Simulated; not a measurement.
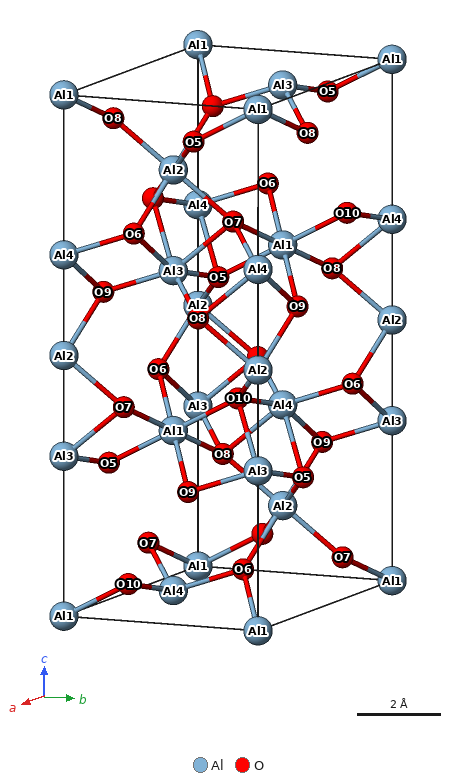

**Figure 1.** The input geometry of the first run (ball-and-stick view of the cell 3 times as large as that of the calculation, set on its symmetry axes, seen at an oblique angle; atoms are numbered from 1 in the order of the input). Near neighbours in the crystal (not all of them lie inside the picture): Al has 6 O at 1.83 to 2.00 Å; O has 4 Al at 1.83 to 2.00 Å.

## Two runs on Al$_{2}$O$_{3}$

System: Al$_{2}$O$_{3}$ (R-3, 10 atoms in the cell).
Method of the first run: DFT PBE, scalar-relativistic, plane waves, PAW, no spin polarisation.

The structure derives from a Materials Project entry. Text and figures count atoms from 1; the logs count them from 0 in places.

Input, the first run:
```yaml
crystal:
  lattice:
    - [2.3988000139, 1.3849478338, 4.4627087]
    - [-2.3988000139, 1.3849478338, 4.4627087]
    - [0.0, -2.7698956675, 4.4627087]
  atoms:
    - { symbol: Al, position: [0.0, 0.0, 0.0] }
    - { symbol: Al, position: [0.5, 0.5, 0.5] }
    - { symbol: Al, position: [0.69319815, 0.69319815, 0.69319815] }
    - { symbol: Al, position: [0.30680185, 0.30680185, 0.30680185] }
    - { symbol: O, position: [0.39603771, 0.10797252, 0.72036147] }
    - { symbol: O, position: [0.89202748, 0.27963853, 0.60396229] }
    - { symbol: O, position: [0.27963853, 0.60396229, 0.89202748] }
    - { symbol: O, position: [0.72036147, 0.39603771, 0.10797252] }
    - { symbol: O, position: [0.10797252, 0.72036147, 0.39603771] }
    - { symbol: O, position: [0.60396229, 0.89202748, 0.27963853] }
basis:
  ecutwfc: 420
kpoints:
  mp_grid: { grid: [6, 6, 6] }
hamiltonian:
  xc: pbe
scf:
  occupations: { method: gaussian, width: 0.02 }
output:
  forces: true
  stress: true
  eigenvalues: true
relax:
  adjacent_minimum: "off"
  f_tol: 0.01
  max_steps: 60
  cell: { stress_tol: 0.05 }
```

Launched with:
```bash
dft run input.yaml --threads 2 --pin off --max-ram 5120MiB --backend cpu --events-out ev --progress --plain --runs-dir out
```

Hardware: 2 threads of Intel Xeon @ 2.70GHz, 189 GiB of memory available, shared host.

Output, shortened to warnings, some set-up lines, iterations and results (the first run):
```
Basis set: ecut = 420 eV, 1725 PW (Γ), exchange–correlation on 72×72×72 points (8 copies of the dense FFT grid, shifted against one another)
Symmetry: 6 space group operations
k-points: 40 of 216
Initial density: superposition of atomic densities (neutral atoms: chi_scale 0, normalization atom), corrected by the library's trained network
[...]
SCF iter   1: F=—  HF=-5568.889796 eV  |F-HF|=—  |Δ(HF+E_count)|=         —  Δρ=2.18e-3  dr2=2.40e-3  ethr=1.77e-3  ⟨swp⟩=7.5  Hψ=7221  notcnv=0  defer=4
SCF iter   2: F=—  HF=-5568.890727 eV  |F-HF|=—  |Δ(HF+E_count)|=   9.31e-4  Δρ=1.16e-3  dr2=6.60e-4  ethr=5.00e-6  ⟨swp⟩=2.1  Hψ=2868  notcnv=0  defer=144
SCF iter   3: F=—  HF=-5568.891240 eV  |F-HF|=—  |Δ(HF+E_count)|=   5.13e-4  Δρ=2.13e-4  dr2=3.03e-5  ethr=1.37e-6  ⟨swp⟩=2.0  Hψ=2123  notcnv=0  defer=144
SCF iter   4: F=—  HF=-5568.891267 eV  |F-HF|=—  |Δ(HF+E_count)|=   2.72e-5  Δρ=7.58e-5  dr2=4.08e-6  ethr=6.32e-8  ⟨swp⟩=2.0  Hψ=1964  notcnv=0  defer=144
SCF iter   5: F=—  HF=-5568.891269 eV  |F-HF|=—  |Δ(HF+E_count)|=   2.06e-6  Δρ=3.50e-5  dr2=7.75e-7  ethr=8.50e-9  ⟨swp⟩=2.0  Hψ=1944  notcnv=0  defer=144
[... 45 lines ...]
SCF iter   3: F=—  HF=-5568.968410 eV  |F-HF|=—  |Δ(HF+E_count)|=   8.16e-6  Δρ=3.64e-6  dr2=9.25e-9  ethr=1.55e-10  ⟨swp⟩=2.0  Hψ=2056  notcnv=0
SCF iter   4: F=—  HF=-5568.968410 eV  |F-HF|=—  |Δ(HF+E_count)|=   2.35e-8  Δρ=2.00e-6  dr2=9.63e-10  ethr=1.93e-11  ⟨swp⟩=2.0  Hψ=2079  notcnv=0
SCF iter   5: F=-5568.968410 eV  HF=-5568.968410 eV  |F-HF|=1.16e-10  |Δ(HF+E_count)|=   3.50e-8  Δρ=2.01e-7  dr2=2.02e-11  ethr=1.00e-12  ⟨swp⟩=3.7  Hψ=5888  notcnv=0
SCF 8 converged in 5 iterations: F = -5568.968410 eV  dr2 = 2.02e-11
relax step   8: F+E_penalty+E_count = -5568.96841013 eV  Δ(F+E_penalty+E_count) = -8.257e-4 eV  max|allowed force component| = 3.065e-3 eV/Å  Δτ_max = 0.0000 Å  P = +0.027 …
basis re-selected at this cell: Δ(F+E_penalty+E_count) = -8.257e-4 eV, ΔP = +0.009 GPa vs the last step (what re-selecting the basis moved, of the pressure what is left beyond the Pulay correction that the steps carried, after the strain that the cell walked since its last selection, with what the …
SCF converged after 5 iterations
Free energy (F): -5568.968410 eV
Harris-Foulkes:  -5568.968410 eV  (|F-HF|=1.16e-10)
Internal energy: -5568.968410 eV  (E = F + TS)
E sigma→0 (E₀):  -5568.968410 eV
Fermi energy:    9.398484 eV
--- Per-component energies (eV) ---
  E_band       = 18.010601
  E_kinetic    = 1177.473071
  E_local      = -2177.751816  (includes V_loc(G=0)·N_el)
  E_nonlocal   = 323.338173
  E_hartree    = 811.109411
  E_xc         = -612.150757
  E_vxc        = -695.107912  (∫ρ·V_xc dr)
  E_paw        = -2820.642335  (= ΣΔE_a)
  E_vpaw       = -232.174776  (= ΣTr[D̂ρ^β])
  E_aug_tail   = 0.015186  (compensation charges beyond the density's cutoff)
  E_ewald      = -2270.359343
  E_smearing   = -0.000000  (= −TS)
  E_closure    = 0.000000  (closes the sum)
  Σ components = -5568.968410   (vs F -5568.968410, Δ=0.00e0)
--- Forces (eV/Å), atoms counted from 1 ---
  atom   1  Al     0.00000000     0.00000000    -0.00000000
  atom   2  Al     0.00000000     0.00000000    -0.00000000
  atom   3  Al     0.00000000    -0.00000000    -0.00120176
  atom   4  Al    -0.00000000     0.00000000     0.00120176
  atom   5  O     -0.00014506    -0.00016662     0.00306455
  atom   6  O      0.00007176    -0.00020894    -0.00306455
  atom   7  O     -0.00021682     0.00004232    -0.00306455
  atom   8  O      0.00021682    -0.00004232     0.00306455
  atom   9  O     -0.00007176     0.00020894     0.00306455
  atom  10  O      0.00014506     0.00016662    -0.00306455
  max |Σ_I F_I| component: 2.17e-18 eV/Å
--- Stress (GPa, compression-positive) ---
        0.024036      -0.000010      -0.000000
        0.000010       0.024036       0.000000
       -0.000000       0.000000       0.034287
  P = ⅓ Tr σ = 0.0275 GPa (0.275 kbar)
--- Relaxed structure (6 steps of the walk, 6 accepted, 2 SCFs on fresh bases) ---
  F+E_penalty+E_count = -5568.96841013 eV   max|allowed force component| = 3.065e-3 eV/Å   (the final SCF, on the basis selected at the relaxed cell)
  cell:  # Å, volume = 92.1275 Å³
[...]
```

The input of the second run differs as follows (lines with − go, lines with + come):
```diff
+  dispersion: d4
```

How does the second run compare with the first run?

The total energies belong to different models, so their difference says nothing on which is more stable or more accurate. The gap on the mesh goes from 5.66 to 5.90 eV. The volume per atom goes from 9.21 to 9.01 Å³. The SCF takes 42 iterations over all geometry steps against 39.

Output, shortened to warnings, some set-up lines, iterations and results (the second run):
```
Basis set: ecut = 420 eV, 1725 PW (Γ), exchange–correlation on 72×72×72 points (8 copies of the dense FFT grid, shifted against one another)
Symmetry: 6 space group operations
k-points: 40 of 216
Initial density: superposition of atomic densities (neutral atoms: chi_scale 0, normalization atom), corrected by the library's trained network
[...]
SCF iter   1: F=—  HF=-5571.461139 eV  |F-HF|=—  |Δ(HF+E_count)|=         —  Δρ=2.18e-3  dr2=2.40e-3  ethr=1.77e-3  ⟨swp⟩=7.5  Hψ=7221  notcnv=0  defer=4
SCF iter   2: F=—  HF=-5571.462070 eV  |F-HF|=—  |Δ(HF+E_count)|=   9.31e-4  Δρ=1.16e-3  dr2=6.60e-4  ethr=5.00e-6  ⟨swp⟩=2.1  Hψ=2868  notcnv=0  defer=144
SCF iter   3: F=—  HF=-5571.462583 eV  |F-HF|=—  |Δ(HF+E_count)|=   5.13e-4  Δρ=2.13e-4  dr2=3.03e-5  ethr=1.37e-6  ⟨swp⟩=2.0  Hψ=2123  notcnv=0  defer=144
SCF iter   4: F=—  HF=-5571.462610 eV  |F-HF|=—  |Δ(HF+E_count)|=   2.72e-5  Δρ=7.58e-5  dr2=4.08e-6  ethr=6.32e-8  ⟨swp⟩=2.0  Hψ=1964  notcnv=0  defer=144
SCF iter   5: F=—  HF=-5571.462612 eV  |F-HF|=—  |Δ(HF+E_count)|=   2.06e-6  Δρ=3.50e-5  dr2=7.75e-7  ethr=8.50e-9  ⟨swp⟩=2.0  Hψ=1944  notcnv=0  defer=144
[... 50 lines ...]
SCF iter   3: F=—  HF=-5571.481674 eV  |F-HF|=—  |Δ(HF+E_count)|=   2.98e-6  Δρ=1.02e-6  dr2=4.99e-10  ethr=2.07e-11  ⟨swp⟩=3.0  Hψ=2450  notcnv=0
SCF iter   4: F=—  HF=-5571.481674 eV  |F-HF|=—  |Δ(HF+E_count)|=   2.45e-9  Δρ=4.84e-7  dr2=1.03e-10  ethr=1.00e-12  ⟨swp⟩=6.3  Hψ=5099  notcnv=0
SCF iter   5: F=-5571.481674 eV  HF=-5571.481674 eV  |F-HF|=9.09e-12  |Δ(HF+E_count)|=   1.47e-9  Δρ=1.73e-7  dr2=1.72e-11  ethr=1.00e-12  ⟨swp⟩=4.0  Hψ=4161  notcnv=0
SCF 9 converged in 5 iterations: F = -5571.481674 eV  dr2 = 1.72e-11
relax step   9: F+E_penalty+E_count = -5571.48167385 eV  Δ(F+E_penalty+E_count) = -2.554e-4 eV  max|allowed force component| = 1.136e-3 eV/Å  Δτ_max = 0.0000 Å  P = +0.005 …
basis re-selected at this cell: Δ(F+E_penalty+E_count) = -2.554e-4 eV, ΔP = +0.003 GPa vs the last step (what re-selecting the basis moved, of the pressure what is left beyond the Pulay correction that the steps carried, after the strain that the cell walked since its last selection, with what the …
SCF converged after 5 iterations
Free energy (F): -5571.481674 eV
Harris-Foulkes:  -5571.481674 eV  (|F-HF|=9.09e-12)
Internal energy: -5571.481674 eV  (E = F + TS)
E sigma→0 (E₀):  -5571.481674 eV
Fermi energy:    9.792996 eV
--- Per-component energies (eV) ---
  E_band       = 28.827821
  E_kinetic    = 1181.483478
  E_local      = -2144.263543  (includes V_loc(G=0)·N_el)
  E_nonlocal   = 324.088920
  E_hartree    = 798.484850
  E_xc         = -613.212748
  E_vxc        = -696.497895  (∫ρ·V_xc dr)
  E_paw        = -2821.388100  (= ΣΔE_a)
  E_vpaw       = -232.967873  (= ΣTr[D̂ρ^β])
  E_aug_tail   = 0.015204  (compensation charges beyond the density's cutoff)
  E_ewald      = -2294.148061
  E_disp       = -2.541674  (pairwise vdW)
  E_smearing   = -0.000000  (= −TS)
  E_closure    = 0.000000  (closes the sum)
  Σ components = -5571.481674   (vs F -5571.481674, Δ=0.00e0)
--- Forces (eV/Å), atoms counted from 1 ---
  atom   1  Al     0.00000000     0.00000000     0.00000000
  atom   2  Al     0.00000000     0.00000000    -0.00000000
  atom   3  Al     0.00000000    -0.00000000    -0.00055061
  atom   4  Al    -0.00000000     0.00000000     0.00055061
  atom   5  O     -0.00037789     0.00010337     0.00113596
  atom   6  O     -0.00027847    -0.00027558    -0.00113596
  atom   7  O     -0.00009942     0.00037895    -0.00113596
  atom   8  O      0.00009942    -0.00037895     0.00113596
  atom   9  O      0.00027847     0.00027558     0.00113596
  atom  10  O      0.00037789    -0.00010337    -0.00113596
  max |Σ_I F_I| component: 4.01e-18 eV/Å
--- Stress (GPa, compression-positive) ---
        0.003852      -0.000010       0.000000
        0.000010       0.003852       0.000000
        0.000000       0.000000       0.006546
  P = ⅓ Tr σ = 0.0047 GPa (0.047 kbar)
--- Relaxed structure (7 steps of the walk, 7 accepted, 2 SCFs on fresh bases) ---
  F+E_penalty+E_count = -5571.48167385 eV   max|allowed force component| = 1.136e-3 eV/Å   (the final SCF, on the basis selected at the relaxed cell)
[...]
```

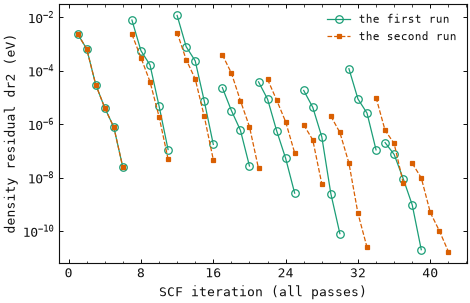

**Figure 2.** Convergence of the two runs: density residual dr2 against the SCF iteration. A break in a curve parts two SCF passes. The first run takes 39 iterations in all, and the second run takes 42.

The two runs side by side:

| quantity | the first run | the second run |
| --- | --- | --- |
| outcome | converged | converged |
| free energy per atom (eV) | −556.8968 | −557.1482 |
| gap on the mesh (eV) | 5.66 | 5.90 |
| pressure (GPa) | 0.03 | 0.00 |
| volume per atom (Å³) | 9.21 | 9.01 |
| largest force (eV/Å) | 0.003 | 0.001 |
| SCF iterations | 39 | 42 |
| irreducible k-points | 40 | 40 |
| wall time (shared host) | 42 s | 40 s |
